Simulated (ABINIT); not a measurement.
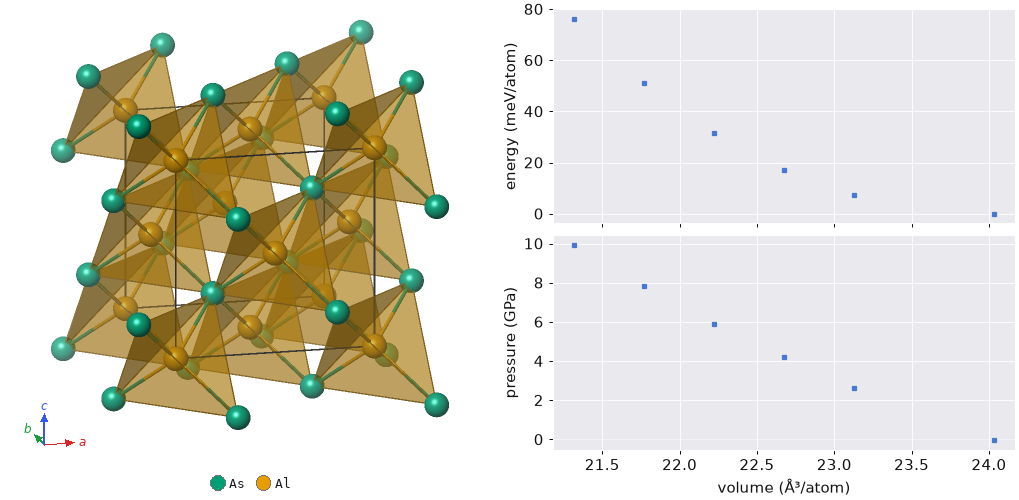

The picture above shows the energy and pressure against volume for AlAs, space group F-43m (No. 216). The conventional cell is drawn beside the plot.

Starting cell:
```cif
data_structure
_symmetry_space_group_name_H-M 'P 1'
_symmetry_Int_Tables_number 1
_cell_length_a 4.0028
_cell_length_b 4.0028
_cell_length_c 4.0028
_cell_angle_alpha 60.000
_cell_angle_beta 60.000
_cell_angle_gamma 60.000
_cell_volume 45.35
loop_
_atom_site_label
_atom_site_type_symbol
_atom_site_fract_x
_atom_site_fract_y
_atom_site_fract_z
_atom_site_occupancy
As1 As 0.75000 0.75000 0.75000 1
Al1 Al 0.00000 0.00000 0.00000 1
```

How it was computed, with ABINIT 10.8.3: plane-wave DFT, no spin polarisation; energies at scaled volumes of the given cell, shape and fractions fixed, counted from the fit's minimum, third-order Birch-Murnaghan fit. Level: RPBE.

- k mesh: 8×8×8
- occupations: Fermi–Dirac
- smearing width: 0.05 eV
- potentials: JTH PAW PBE v2.0 sp
- wave cutoff: 544.2 eV
- program settings: ecut fine grid 1088.46 eV

The point at volume 23.58 Å³/atom is left out of the plot. What does the calculation give there?

| volume (Å³/atom) | energy (meV/atom) | pressure (GPa) |
| --- | --- | --- |
| 23.58 | 1.76 | 1.23 |

Note: the fit and the printed pressures don't fully agree, or the minimum lies near the end of the range; pressures at fixed basis lie under the slope of the energies.

Timing: the RPBE equation of state behind this (2 atoms in its input) took 55 s (wall time) on one thread of Arm Neoverse V1. Launch command: `abinit run.abi > log 2>&1`. The host was shared with other jobs.
